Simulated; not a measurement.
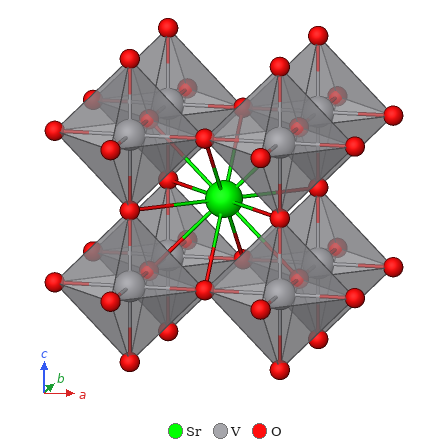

System: SrVO₃, space group Pm-3m (No. 221). The picture shows the conventional cell.

Starting cell:
```yaml
crystal:
  lattice:
    - [3.85886, 0.00000, 0.00000]
    - [0.00000, 3.85886, 0.00000]
    - [0.00000, 0.00000, 3.85886]
  atoms:
    - { symbol: Sr, position: [0.50000, 0.50000, 0.50000] }
    - { symbol: V, position: [0.00000, 0.00000, 0.00000] }
    - { symbol: O, position: [0.50000, 0.00000, 0.00000] }
    - { symbol: O, position: [0.00000, 0.50000, 0.00000] }
    - { symbol: O, position: [0.00000, 0.00000, 0.50000] }
```

One of the inputs:
```
crystal:
  lattice:
    - [3.8970711081, 0.0, 0.0]
    - [0.0, 3.8970711081, 0.0]
    - [0.0, 0.0, 3.8970711081]
  atoms:
    - { symbol: Sr, position: [0.5, 0.5, 0.5] }
    - { symbol: V, position: [0.0, 0.0, 0.0], spin: 0.29 }
    - { symbol: O, position: [0.5, 0.0, 0.0] }
    - { symbol: O, position: [0.0, 0.5, 0.0] }
    - { symbol: O, position: [0.0, 0.0, 0.5] }
basis:
  ecutwfc: 420
kpoints:
  mp_grid: { grid: [10, 10, 10] }
hamiltonian:
  xc: pbe
scf:
  occupations: { method: gaussian, width: 0.1 }
output:
  forces: true
  stress: true
  eigenvalues: true
  populations: true
magnetization:
  spin_polarized: true
```

Launched with:
```bash
dft run input.yaml --threads 1 --pin off --max-ram 2560MiB --backend cpu --events-out ev --progress --plain --runs-dir out
```

Method: third-order Birch-Murnaghan fit to density functional energies at scaled volumes of the given relaxed cell, shape and atoms relaxed at each volume (as far as symmetry leaves them free); energies count from the fitted minimum; plane waves with PAW datasets, Γ-centred k mesh. Level: PBE, collinear spin.

wave cutoff 420 eV; k mesh 10×10×10; occupations Gaussian; smearing width 0.1 eV.

Predict the energy above the minimum and pressure against volume. The volume takes the values 10.803, 11.148, 11.492, 11.837, 12.182 Å³/atom.

A third-order Birch–Murnaghan fit gives V0 = 11.49 Å³/atom, B0 = 179 GPa and B′ = 4.6. The energy above the minimum is 26.1 meV/atom at volume 10.803 Å³/atom and 20.7 meV/atom at 12.182 Å³/atom; the lowest computed point is at volume 11.492 Å³/atom (0.0 meV/atom). The pressure falls from 12.80 GPa at volume 10.803 Å³/atom to −9.19 GPa at 12.182 Å³/atom, and changes sign near 11.49 Å³/atom. The solid is metallic at every point.

```json
{"volume (Å³/atom)": "10.803", "energy above the minimum (meV/atom)": "26.1", "pressure (GPa)": "12.80"}
{"volume (Å³/atom)": "11.148", "energy above the minimum (meV/atom)": "6.2", "pressure (GPa)": "5.88"}
{"volume (Å³/atom)": "11.492", "energy above the minimum (meV/atom)": "0.0", "pressure (GPa)": "0.01"}
{"volume (Å³/atom)": "11.837", "energy above the minimum (meV/atom)": "5.5", "pressure (GPa)": "-4.97"}
{"volume (Å³/atom)": "12.182", "energy above the minimum (meV/atom)": "20.7", "pressure (GPa)": "-9.19"}
```

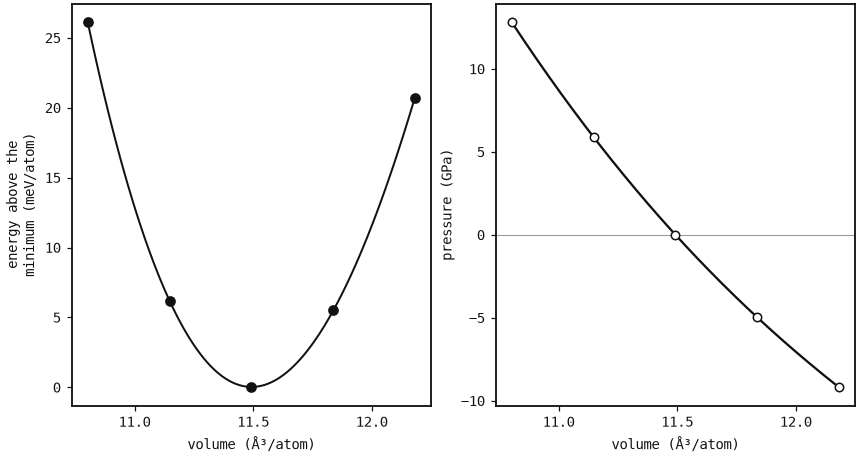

Caveats: another magnetic order may lie lower.

One of the runs behind this, the PBE cell relaxation (5 atoms in its input), needed 76 s of wall time on one thread of Intel Xeon Platinum 8175M (Skylake/Cascade Lake), with a peak memory of 0.5 GiB. The host was shared, and the program was a development build.
